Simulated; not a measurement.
Scan of the k-point mesh.
FePt3 (Pm-3m, 4 atoms in the cell); DFT PBE, scalar-relativistic, plane waves, PAW; cutoff 420 eV, Gaussian smearing of 0.1 eV, collinear spins.
ΔE is the free energy less its value at the densest setting, 18×18×18.
Dashed lines or grey bands mark the tolerance: 1 meV/atom and 0.1 GPa.
On logarithmic panels, open markers lie below the reference value and filled ones above.
Values: 1×1×1, 2×2×2, 4×4×4, 6×6×6, 8×8×8, 10×10×10, 14×14×14, 16×16×16 and 18×18×18.

**How do the results converge (to 1 meV/atom and 0.1 GPa)?**

The free energy is within 1 meV/atom of the densest setting's value from 14×14×14 on. The agreement at 8×8×8 is by chance. It is off by 3800 meV/atom at 1×1×1, 5.5 meV/atom at 6×6×6 and 1.9 meV/atom at 10×10×10. The pressure is within 0.1 GPa of the densest setting's value from 10×10×10 on. It is off by 68 GPa at 1×1×1, 0.25 GPa at 4×4×4 and 0.15 GPa at 8×8×8. The system is metallic at this level.

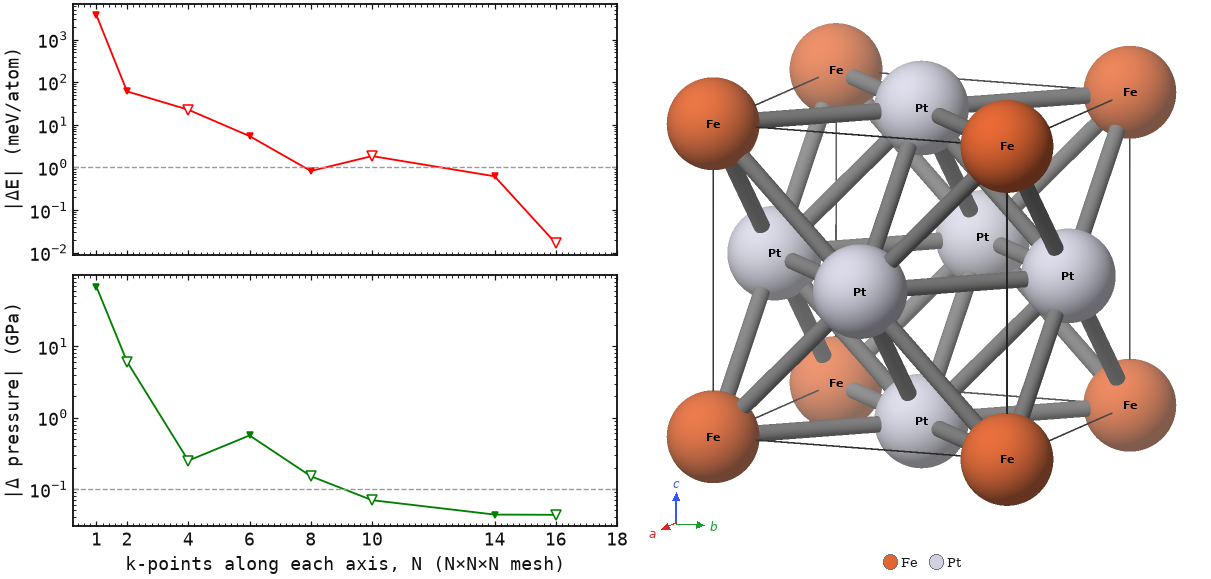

Beside the plot: the structure.

Timing: 9 timed runs behind this (PBE single point; inputs of 4 atoms) needed 0.84 to 32 s of wall time each (median 5 s), on one thread of AMD EPYC 9R45 (Zen 5). The hosts were shared with other jobs. The program was a development build.
